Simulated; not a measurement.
System: rocksalt TlBr, space group Fm-3m, 2 atoms in the primitive cell, relaxed with r2SCAN+rVV10; cubic a = 6.603 Å. Starting point: PBE, built-in PAW set, no spin polarisation, no spin-orbit coupling, 4×4×4 k mesh, 420 eV cutoff, fixed occupations. Many-body step: G0W0 with empty bands 214, screening cutoff 120 eV and frequency treatment contour deformation.

In PBE the smallest gap over these k points is 2.04 eV, with direct gaps of 2.04 eV at L, 3.28 eV at (0.00, 0.25, −0.25) and 4.75 eV at W.

Q: What does G0W0 give?

A: Over the k points that were corrected, the smallest gap goes from 2.04 eV in PBE (direct at L) to 3.14 eV in G0W0 (direct at L), a change of +1.10 eV (+54 %). Counted from the valence top, the lowest empty level moves by +1.10 eV at L, +1.18 eV at (0.00, 0.25, −0.25) and +1.32 eV at W; over the 4 points that were corrected the shifts run from +1.10 to +1.32 eV: a spread of 0.22 eV on a mean of 1.22 eV, so one scissor shift describes this level only roughly. The top filled level also moves against the valence top, by −0.08 eV at (0.00, 0.25, 0.25). Down to 2.8 eV under the top, the filled levels drop by about 0.04 eV more for each eV of depth, so the valence band is stretched by about 4 %.

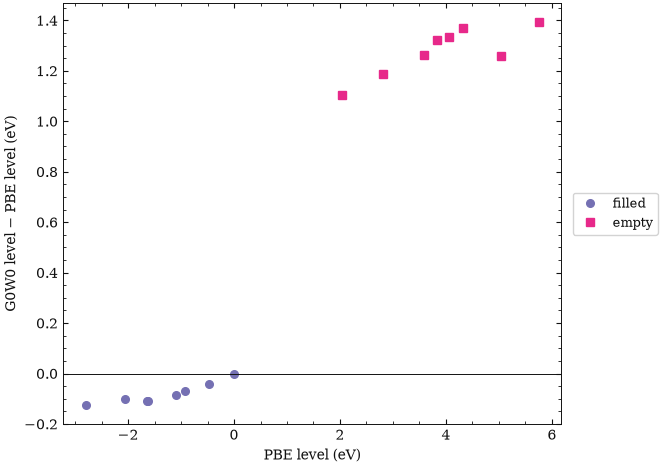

Change of each level from PBE to G0W0 against its PBE energy, both sets counted from their own valence top.

```csv
k point,PBE direct gap (eV),G0W0 direct gap (eV)
L,2.04,3.14
"(0.00, 0.25, −0.25)",3.28,4.51
W,4.75,6.14
```

Spin-orbit coupling is left out, which matters for Tl and Br. The k mesh is thin for GW. The usual form of TlBr is CsCl-type. Bands, cutoffs and mesh are finite, so these values aren't at the basis limit.

The run behind this (2 atoms in its input) needed 45 s on 2 threads of Arm Neoverse N1, with a peak memory of 0.49 GiB. Command: `dft run input.yaml --threads 2 --pin off --max-ram 2211MiB --backend cpu --events-out ev --progress --plain --runs-dir out`. The host was shared, and the program was a development build.
